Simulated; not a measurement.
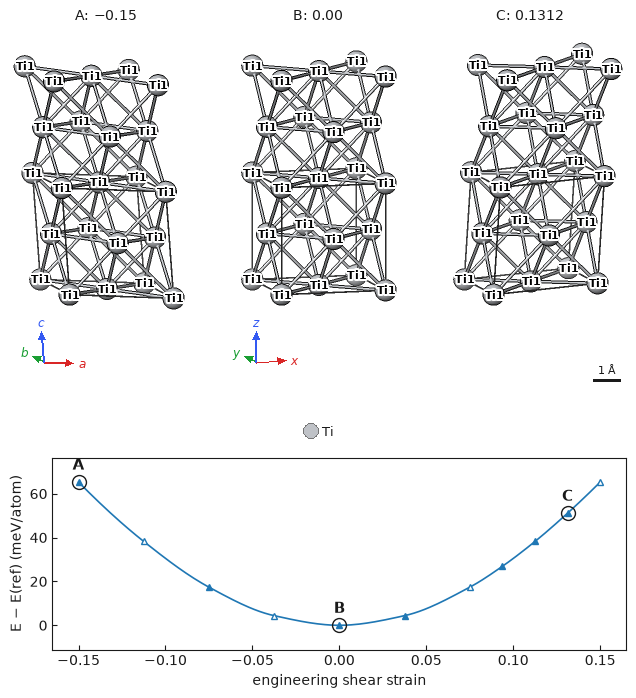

A scan of a crystal of Ti (Fm-3m): the cell is strained in shear in the xz plane, with the atoms kept at their fractional coordinates. x, y and z are the Cartesian axes of the input. The lettered frames are marked on the plot. Hollow markers are points alike by symmetry, not computed again. The picture is a ball-and-stick view of the conventional cell (4 times the calculation's cell), repeated 1 × 1 × 2 with one cell outlined, seen slightly off an axis. Lengths and directions refer to the drawn axes.

Method: DFT PBEsol, scalar-relativistic, plane waves, PAW. Settings: plane-wave cutoff 420 eV; k-point mesh 26 × 26 × 26; occupations gaussian; smearing width 0.15 eV; no spin polarisation. Energies (free energies at the smearing named) are counted from the relaxed crystal.

### Read off the main features of the energy profile.

The lowest computed point lies at the strain 0.00 (0.0 meV/atom). At the ends of the scan the energy is 65.3 meV/atom (−0.15) and 65.3 meV/atom (0.15). The distortion takes the space group from Fm-3m to Immm. At the strain −0.15 the cell of the drawing goes a 4.056 → 4.067 Å, c 4.056 → 4.067 Å, β 90.0° → 98.6°.

Cost: 7 of the runs behind this (PBEsol single point) took 14 to 88 s of wall time each (median 66 s), on one thread of Intel Xeon at 2.5 GHz (Skylake/Cascade Lake). Launch command: `dft run input.yaml --threads 1 --pin off --max-ram 2560MiB --backend cpu --events-out ev --progress --plain --runs-dir out`. The hosts were shared, and the program was a development build.
